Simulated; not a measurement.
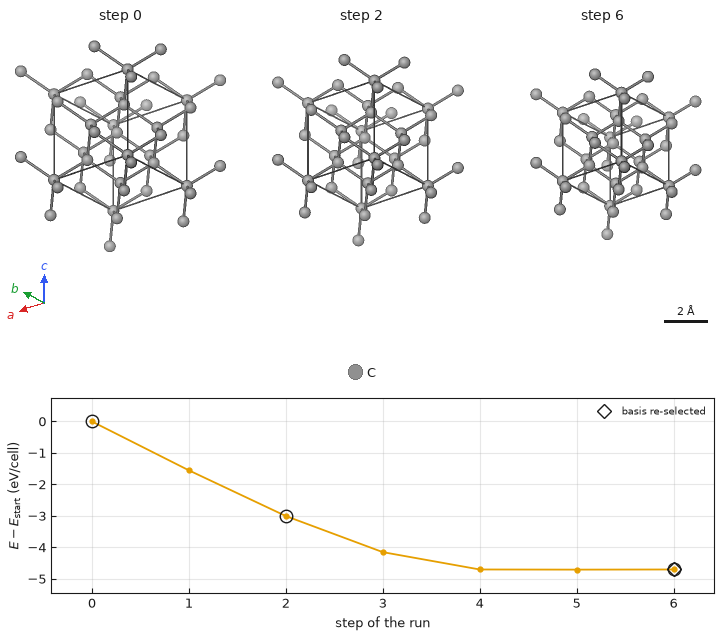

Frames of a relaxation of crystalline C (a generated structure, set up in Fd-3m) (coarse preliminary run), marked on the history of the run. A ball-and-stick model of the conventional cell (4 times the calculation's cell), seen from a free direction. Lengths and directions refer to the drawn axes.

Case: Sn → C on all its sites, cell and atoms relaxed.

The calculation used DFT r2SCAN, scalar-relativistic, plane waves, PAW. (plane-wave cutoff 500 eV; k-point mesh 8 × 8 × 8; occupations gaussian; smearing width 0.1 eV; no spin polarisation; cell and atoms relaxed; force threshold 0.05 eV/Å; at most 60 steps)

Describe the path.

Answer. The energy falls by 4.701 eV per cell of the calculation in 5 accepted moves (6 points after the start). All forces vanish by symmetry, so only the cell relaxes. Pressure: −76.92 GPa at the start and 0.11 GPa at the end. At 1 point the geometry stayed and the basis and grid were re-selected for the new cell (energy shift of 4.6 meV per cell of the calculation at most each time). The atoms keep their places relative to the cell (all moves are under 0.005 Å). The volume changes by −48.9 %, with a = b = c 4.454 → 3.560 Å (−20.1 %). Among the contacts that change: C–C 1.929 → 1.542 Å. The space group stays Fd-3m (No. 227). Energy changes below include the shifts from bases selected anew. From step 0 to 2: volume −26.5 %, energy −3.003 eV per cell of the calculation. From step 2 to 6: volume −30.6 %, energy −1.698 eV per cell of the calculation.

| step | E − E(0), meV/atom | pressure, GPa | volume, Å³/atom | note |
| --- | --- | --- | --- | --- |
| 0 | 0.00 | -76.92 | 11.048 |  |
| 1 | -775.90 | -83.78 | 9.509 |  |
| 2 | -1501.53 | -81.51 | 8.121 |  |
| 3 | -2074.80 | -61.57 | 6.875 |  |
| 4 | -2350.53 | -7.42 | 5.736 |  |
| 5 | -2352.82 | -0.01 | 5.640 |  |
| 6 | -2350.54 | 0.11 | 5.640 | same geometry, new basis |

Run time: the r2SCAN cell relaxation behind this (2 atoms in its input) took 3.3 s of wall time on one thread of AMD EPYC 9R45 (Zen 5), with a peak memory of 0.36 GiB. Command: `dft run input.yaml --threads 1 --pin off --max-ram 2560MiB --backend cpu --events-out ev --progress --plain --runs-dir out`. The host was shared, and the program was a development build.
